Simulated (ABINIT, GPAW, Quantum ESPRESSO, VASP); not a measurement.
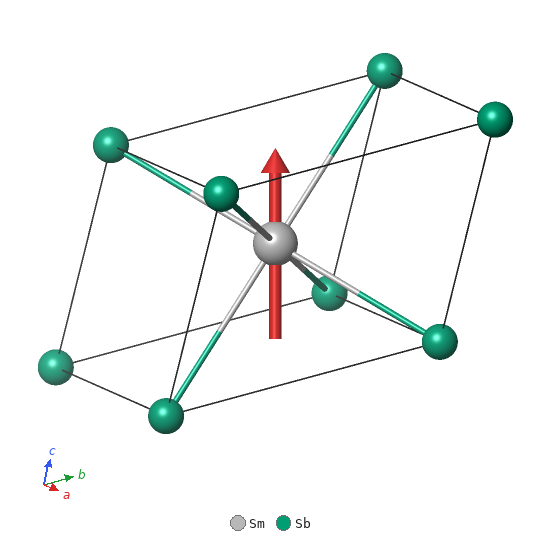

SmSb, rock salt (NaCl type), space group Fm-3m (No. 225), a = 6.268 Å, b = 6.268 Å, c = 6.268 Å, α = 90.00°, β = 90.00°, γ = 90.00°. The run's cell of 2 atoms, with the site moments from ABINIT (JTH PAW PBE v2.0) as arrows (above 0.25 μB; red up, blue down). The cell is a structure as deposited in the Crystallography Open Database.

One fixed geometry in four programs or potential sets. Alike in all runs: functional PBE; k mesh 7 × 7 × 7 on the run's cell of 2 atoms; occupations fermi-dirac, width 0.05 eV; collinear spin, ferromagnetic start; no spin-orbit coupling. All runs are metallic.

| program | pressure (GPa) | net moment (μB per cell of 2) |
| --- | --- | --- |
| ABINIT (JTH PAW PBE v2.0) | 3.4 | 5.32 |
| VASP (PBE potentials, release 64 Sm, Sb) | ? | ? |
| Quantum ESPRESSO (SSSP 1.3 efficiency) | 3.6 | 5.33 |
| GPAW (PAW data 1.2.1) | 3.9 | 5.37 |

Estimate the row of VASP (PBE potentials, release 64 Sm, Sb).

Answer. A pressure of 3.7 GPa and a moment of 5.36 μB. The other rows span 3.4 to 3.9 GPa and 5.32 to 5.37 μB.

Is this cell larger or smaller than the equilibrium cell of this functional?

Answer. Smaller: all pressures given are positive (3.4 to 3.9 GPa), so its volume would grow.

Plane-wave pressures hold the error of each finite cutoff. Each run keeps the magnetic state that it reached from a ferromagnetic start.

Notes on single rows: GPAW (PAW data 1.2.1): one-centre terms of the f shell are cut off.

Caveat: semilocal functionals without U treat localised f shells poorly, and where the shell is open runs can settle in different occupations.

Wall time of the runs with 2 atoms in the input: PBE single point in Quantum ESPRESSO, 3.4 min on one thread. They ran on various Arm Neoverse and Intel Xeon processors. Each time covers all that its run computed. The hosts were shared, so the times are rough. The version of Quantum ESPRESSO was 7.5.
